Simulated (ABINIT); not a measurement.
## HfCo: hubbard response calculation (part 1 of 4)

System: HfCo (Pm-3m, 2 atoms in the cell).
Method: Kohn-Sham DFT of a periodic cell, PBEsol, DFT+U, unnamed-code PAW PBE default generated set, frozen core (ABINIT 10.8.3).

The structure derives from an entry of the Crystallography Open Database. The run did not end well.

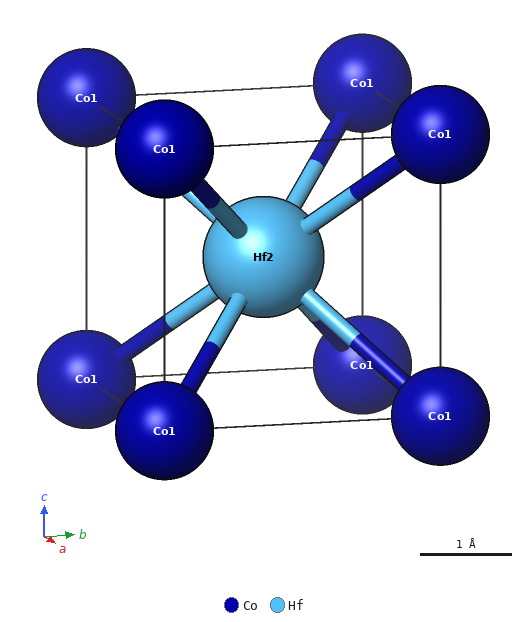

The input geometry (ball-and-stick view of the cell of the calculation, seen slightly off an axis; atoms are numbered from 1 in the order of the input). An atom can appear more than once, as a periodic image.

The input:
```
ndtset 4

pp_dirpath "./"
pseudos "Co.GGA_PBE-dft.xml, Hf.GGA_PBE-dft.xml"

acell 5.9790934583 5.9790934583 5.9790934583
rprim
     1.0000000000     0.0000000000     0.0000000000
     0.0000000000     1.0000000000     0.0000000000
     0.0000000000     0.0000000000     1.0000000000
ntypat 2
znucl 27 72
natom 2
typat 1 2
xred
            0.0            0.0            0.0
            1/2            1/2            1/2

ecut 14.0
pawecutdg 28.0
pawxcdev 0

kptopt 2
ngkpt 4 4 4
nshiftk 1
shiftk 0.0 0.0 0.0

ixc -116133

nband 27
occopt 7
tsmear 0.00734986

nsppol 2
spinat
     0.0000000000     0.0000000000     2.0000000000
     0.0000000000     0.0000000000     0.0000000000
nsym 1

usepawu 1
lpawu 2 -1
upawu 0.0 0.0 eV
jpawu 0.0 0.0 eV
dmatpuopt 3

nstep 120
tolvrs 1.0e-9

prteig 0
prtebands 0
prtden 0
prtwf 0

irdwfk 1
macro_uj 4
pawujat 1
pawujv1 -0.15 eV
pawujv2 -0.05 eV
pawujv3 0.05 eV
pawujv4 0.15 eV
```

File gs.abi:
```
pp_dirpath "./"
pseudos "Co.GGA_PBE-dft.xml, Hf.GGA_PBE-dft.xml"

acell 5.9790934583 5.9790934583 5.9790934583
rprim
     1.0000000000     0.0000000000     0.0000000000
     0.0000000000     1.0000000000     0.0000000000
     0.0000000000     0.0000000000     1.0000000000
ntypat 2
znucl 27 72
natom 2
typat 1 2
xred
            0.0            0.0            0.0
            1/2            1/2            1/2

ecut 14.0
pawecutdg 28.0
pawxcdev 0

kptopt 2
ngkpt 4 4 4
nshiftk 1
shiftk 0.0 0.0 0.0

ixc -116133

nband 27
occopt 7
tsmear 0.00734986

nsppol 2
spinat
     0.0000000000     0.0000000000     2.0000000000
     0.0000000000     0.0000000000     0.0000000000
nsym 1

usepawu 1
lpawu 2 -1
upawu 0.0 0.0 eV
jpawu 0.0 0.0 eV
dmatpuopt 3

nstep 120
tolvrs 1.0e-9

prteig 0
prtebands 0
prtden 0
```

Command:
```bash
abinit gs.abi > log 2>&1
ln -s gso_WFK runi_DS1_WFK
ln -s gso_WFK runi_DS2_WFK
ln -s gso_WFK runi_DS3_WFK
ln -s gso_WFK runi_DS4_WFK
abinit run.abi > log 2>&1
```

The program's output:
```
.Version 10.8.3 of ABINIT
 DATASET    1 : space group P1 (#  1); Bravais aP (primitive triclinic)
================================================================================
 Values of the parameters that define the memory need for DATASET  1.
     intxc =       0    ionmov =       0      iscf =      17    lmnmax =      40
     lnmax =      10     mgfft =      24  mpssoang =       4    mqgrid =    3001
     natom =       2  nloc_mem =       2    nspden =       2   nspinor =       1
    nsppol =       2      nsym =       1    n1xccc =       1    ntypat =       2
    occopt =       7   xclevel =       2
       mpw =         542          nfft =       13824          nkpt =          36
 PAW method is used; the additional fine FFT grid is defined by:
   mgfftf=        30    nfftf =     27000
================================================================================
================================================================================

 DATASET    2 : space group P1 (#  1); Bravais aP (primitive triclinic)
================================================================================
 Values of the parameters that define the memory need for DATASET  2.
     intxc =       0    ionmov =       0      iscf =      17    lmnmax =      40
     lnmax =      10     mgfft =      24  mpssoang =       4    mqgrid =    3001
     natom =       2  nloc_mem =       2    nspden =       2   nspinor =       1
    nsppol =       2      nsym =       1    n1xccc =       1    ntypat =       2
    occopt =       7   xclevel =       2
       mpw =         542          nfft =       13824          nkpt =          36
 PAW method is used; the additional fine FFT grid is defined by:
   mgfftf=        30    nfftf =     27000
================================================================================
================================================================================

 DATASET    3 : space group P1 (#  1); Bravais aP (primitive triclinic)
================================================================================
 Values of the parameters that define the memory need for DATASET  3.
     intxc =       0    ionmov =       0      iscf =      17    lmnmax =      40
     lnmax =      10     mgfft =      24  mpssoang =       4    mqgrid =    3001
     natom =       2  nloc_mem =       2    nspden =       2   nspinor =       1
    nsppol =       2      nsym =       1    n1xccc =       1    ntypat =       2
    occopt =       7   xclevel =       2
       mpw =         542          nfft =       13824          nkpt =          36
 PAW method is used; the additional fine FFT grid is defined by:
   mgfftf=        30    nfftf =     27000
================================================================================
================================================================================

 DATASET    4 : space group P1 (#  1); Bravais aP (primitive triclinic)
================================================================================
 Values of the parameters that define the memory need for DATASET  4.
     intxc =       0    ionmov =       0      iscf =      17    lmnmax =      40
     lnmax =      10     mgfft =      24  mpssoang =       4    mqgrid =    3001
     natom =       2  nloc_mem =       2    nspden =       2   nspinor =       1
    nsppol =       2      nsym =       1    n1xccc =       1    ntypat =       2
    occopt =       7   xclevel =       2
       mpw =         542          nfft =       13824          nkpt =          36
 PAW method is used; the additional fine FFT grid is defined by:
   mgfftf=        30    nfftf =     27000
================================================================================
================================================================================

--------------------------------------------------------------------------------
------------- Echo of variables that govern the present computation ------------
--------------------------------------------------------------------------------
 -outvars: echo values of preprocessed input variables --------
            acell      5.9790934583E+00  5.9790934583E+00  5.9790934583E+00 Bohr
              amu      5.89332000E+01  1.78490000E+02
         atvshift1      -0.00551   -0.00551   -0.00551   -0.00551   -0.00551
                         0.00551    0.00551    0.00551    0.00551    0.00551
                         0.00000    0.00000    0.00000    0.00000    0.00000
                         0.00000    0.00000    0.00000    0.00000    0.00000
         atvshift2      -0.00184   -0.00184   -0.00184   -0.00184   -0.00184
                         0.00184    0.00184    0.00184    0.00184    0.00184
                         0.00000    0.00000    0.00000    0.00000    0.00000
                         0.00000    0.00000    0.00000    0.00000    0.00000
         atvshift3       0.00184    0.00184    0.00184    0.00184    0.00184
                        -0.00184   -0.00184   -0.00184   -0.00184   -0.00184
                         0.00000    0.00000    0.00000    0.00000    0.00000
                         0.00000    0.00000    0.00000    0.00000    0.00000
         atvshift4       0.00551    0.00551    0.00551    0.00551    0.00551
                        -0.00551   -0.00551   -0.00551   -0.00551   -0.00551
                         0.00000    0.00000    0.00000    0.00000    0.00000
                         0.00000    0.00000    0.00000    0.00000    0.00000
           diemix      4.50000000E-01
        dmatpuopt           3
             ecut      1.40000000E+01 Hartree
           irdwfk           1
              ixc     -116133
           jdtset        1    2    3    4
           kptopt           2
         kptrlatt        4    0    0      0    4    0      0    0    4
          kptrlen      2.39163738E+01
            lpawu           2      -1
         macro_uj        4
            natom           2
            nband          27
        natvshift        5
           ndtset           4
            ngfft          24      24      24
          ngfftdg          30      30      30
             nkpt          36
           nspden           2
           nsppol           2
            nstep         120
             nsym           1
           ntypat           2
           occopt           7
        pawecutdg      2.80000000E+01 Hartree
           pawujv1    -5.5123983263E-03 Hartree
           pawujv2    -1.8374661088E-03 Hartree
           pawujv3     1.8374661088E-03 Hartree
           pawujv4     5.5123983263E-03 Hartree
         pawxcdev           0
           prtden           0
        prtebands           0
           prteig           0
            prtwf           0
          spgroup           1
           spinat      0.0000000000E+00  0.0000000000E+00  2.0000000000E+00
                       0.0000000000E+00  0.0000000000E+00  0.0000000000E+00
           tolvrs      1.00000000E-09
           tsmear      7.34986000E-03 Hartree
            typat      1  2
          usepawu           1
           useylm           1
           xangst      0.0000000000E+00  0.0000000000E+00  0.0000000000E+00
                       1.5819999989E+00  1.5819999989E+00  1.5819999989E+00
            xcart      0.0000000000E+00  0.0000000000E+00  0.0000000000E+00
                       2.9895467292E+00  2.9895467292E+00  2.9895467292E+00
             xred      0.0000000000E+00  0.0000000000E+00  0.0000000000E+00
                       5.0000000000E-01  5.0000000000E-01  5.0000000000E-01
            znucl       27.00000   72.00000

================================================================================

 chkinp: Checking input parameters for consistency, jdtset=   1.

 chkinp: Checking input parameters for consistency, jdtset=   2.

 chkinp: Checking input parameters for consistency, jdtset=   3.

 chkinp: Checking input parameters for consistency, jdtset=   4.

================================================================================
== DATASET  1 ==================================================================

--- !DatasetInfo
iteration_state: {dtset: 1, }
dimensions: {natom: 2, nkpt: 36, mband: 27, nsppol: 2, nspinor: 1, nspden: 2, mpw: 542, }
cutoff_energies: {ecut:  14.0, pawecutdg:  28.0, }
electrons: {nelect:   4.30000000E+01, charge:   0.00000000E+00, occopt:   7.00000000E+00, tsmear:   7.34986000E-03, }
meta: {optdriver: 0, ionmov: 0, optcell: 0, iscf: 17, paral_kgb: 0, }
...

 Real(R)+Recip(G) space primitive vectors, cartesian coordinates (Bohr,Bohr^-1):
 R(1)=  5.9790935  0.0000000  0.0000000  G(1)=  0.1672494  0.0000000  0.0000000
 R(2)=  0.0000000  5.9790935  0.0000000  G(2)=  0.0000000  0.1672494  0.0000000
 R(3)=  0.0000000  0.0000000  5.9790935  G(3)=  0.0000000  0.0000000  0.1672494
 Unit cell volume ucvol=  2.1374995E+02 bohr^3
 Angles (23,13,12)=  9.00000000E+01  9.00000000E+01  9.00000000E+01 degrees

 Coarse grid specifications (used for wave-functions):

 getcut: wavevector=  0.0000  0.0000  0.0000  ngfft=  24  24  24
         ecut(hartree)=     14.000   => boxcut(ratio)=   2.38312

 getcut : COMMENT -
  Note that boxcut > 2.2 ; recall that boxcut=Gcut(box)/Gcut(sphere) = 2
  is sufficient for exact treatment of convolution.
  Such a large boxcut is a waste : you could raise ecut
  e.g. ecut=   19.877491 Hartrees makes boxcut=2

 Fine grid specifications (used for densities):

 getcut: wavevector=  0.0000  0.0000  0.0000  ngfft=  30  30  30
         ecut(hartree)=     28.000   => boxcut(ratio)=   2.10640

--- Pseudopotential description ------------------------------------------------
- pspini: atom type   1  psp file is ./Co.GGA_PBE-dft.xml
 Pseudopotential format is: paw10
 basis_size (lnmax)=  9 (lmn_size= 31), orbitals=   0   0   0   1   1   2   2   2   3
 Spheres core radius: rc_sph= 2.62860904
 Shapefunction is NUMERIC type: directly read from atomic data file
 Radius for shape functions =  2.62860904
 Compensation charge density is not taken into account in XC energy/potential

- pspini: atom type   2  psp file is ./Hf.GGA_PBE-dft.xml
 Pseudopotential format is: paw10
 basis_size (lnmax)= 10 (lmn_size= 40), orbitals=   0   0   0   1   1   2   2   3   3   3
 Spheres core radius: rc_sph= 2.63805767
 Shapefunction is NUMERIC type: directly read from atomic data file
 Radius for shape functions =  2.63805767
 Compensation charge density is not taken into account in XC energy/potential

   3.88701605E+03                                ecore*ucvol(ha*bohr**3)
--------------------------------------------------------------------------------

-inwffil : will read wavefunctions from disk file runi_DS1_WFK

 ******************************************
 DFT+U Method used: FLL
 ******************************************

================================================================================

--- !BeginCycle
iteration_state: {dtset: 1, }
solver: {iscf: 17, nstep: 120, nline: 4, wfoptalg: 10, }
tolerances: {tolvrs: 1.00E-09, }
...

     iter   Etot(hartree)      deltaE(h)  residm     nres2   difmagsph maxmagsph
 ETOT  1  -455.35241743085    -4.554E+02 8.780E-04 4.881E-02 6.239E-01 6.239E-01
 ETOT  2  -455.35253517541    -1.177E-04 5.368E-04 1.215E-01 4.443E-03 6.283E-01
 ETOT  3  -455.35284950147    -3.143E-04 1.933E-04 3.035E-01 6.697E-02 6.953E-01
 ETOT  4  -455.35270787247     1.416E-04 2.496E-04 4.393E-03 8.821E-02 7.835E-01
 ETOT  5  -455.35277900050    -7.113E-05 1.136E-04 3.092E-03 3.392E-02 8.174E-01
 ETOT  6  -455.35281698982    -3.799E-05 1.381E-04 2.314E-04 1.303E-02 8.304E-01
 ETOT  7  -455.35281978376    -2.794E-06 6.616E-05 1.917E-04 1.693E-03 8.289E-01
 ETOT  8  -455.35282360812    -3.824E-06 8.472E-05 3.733E-04 9.061E-03 8.380E-01
 ETOT  9  -455.35282432573    -7.176E-07 3.922E-05 1.424E-05 1.118E-02 8.492E-01
 ETOT 10  -455.35282436931    -4.358E-08 4.863E-05 2.044E-06 2.322E-04 8.490E-01
 ETOT 11  -455.35282439602    -2.671E-08 2.304E-05 2.424E-07 3.276E-04 8.493E-01
 ETOT 12  -455.35282440142    -5.398E-09 2.733E-05 5.261E-08 4.057E-04 8.489E-01
 ETOT 13  -455.35282440189    -4.748E-10 1.332E-05 2.305E-08 9.978E-05 8.488E-01
 ETOT 14  -455.35282440198    -8.532E-11 1.557E-05 2.554E-09 2.542E-05 8.488E-01
 ETOT 15  -455.35282440200    -2.217E-11 7.666E-06 9.980E-10 1.169E-05 8.488E-01

 At SCF step   15       nres2   =  9.98E-10 < tolvrs=  1.00E-09 =>converged.

 Cartesian components of stress tensor (hartree/bohr^3)
  sigma(1 1)=  2.76080272E-04  sigma(3 2)= -1.52615379E-11
  sigma(2 2)=  2.76080330E-04  sigma(3 1)= -3.50259817E-11
  sigma(3 3)=  2.76080520E-04  sigma(2 1)= -2.39184391E-11

--- !ResultsGS
iteration_state: {dtset: 1, }
comment   : Summary of ground state results
lattice_vectors:
- [  5.9790935,   0.0000000,   0.0000000, ]
- [  0.0000000,   5.9790935,   0.0000000, ]
- [  0.0000000,   0.0000000,   5.9790935, ]
lattice_lengths: [   5.97909,    5.97909,    5.97909, ]
lattice_angles: [ 90.000,  90.000,  90.000, ] # degrees, (23, 13, 12)
lattice_volume:   2.1374995E+02
convergence: {deltae: -2.217E-11, res2:  9.980E-10, residm:  7.666E-06, diffor: null, }
etotal    :  -4.55352824E+02
entropy   :   0.00000000E+00
fermie    :   3.32482422E-01
cartesian_stress_tensor: # hartree/bohr^3
- [  2.76080272E-04,  -2.39184391E-11,  -3.50259817E-11, ]
- [ -2.39184391E-11,   2.76080330E-04,  -1.52615379E-11, ]
- [ -3.50259817E-11,  -1.52615379E-11,   2.76080520E-04, ]
pressure_GPa:  -8.1226E+00
xred      :
- [  0.0000E+00,   0.0000E+00,   0.0000E+00, Co]
- [  5.0000E-01,   5.0000E-01,   5.0000E-01, Hf]
cartesian_forces: # hartree/bohr
- [ -4.69257920E-08,  -7.89009002E-08,  -6.90171285E-08, ]
- [  4.69257920E-08,   7.89009002E-08,   6.90171285E-08, ]
force_length_stats: {min:   1.14850973E-07, max:   1.14850973E-07, mean:   1.14850973E-07, }
...

 Integrated electronic and magnetization densities in atomic spheres:
 ------------------------------------------------------------------------------------------------------------
 Radius=ratsph(iatom), smearing ratsm=  0.0000. Diff(up-dn)=approximate z local magnetic moment.
    Atom    Radius    up_density   dn_density  Total(up+dn)  Diff(up-dn)
    1 Co   2.62861     8.922502     8.073739     16.996241     0.848763
    2 Hf   2.63806    11.977155    12.156024     24.133179    -0.178869
```

The ABINIT run behind this (2 atoms in its input) was stopped at its time limit after 21 min of wall time on one thread of Intel Xeon Platinum 8488C (Sapphire Rapids). The host was shared, so the time is rough.
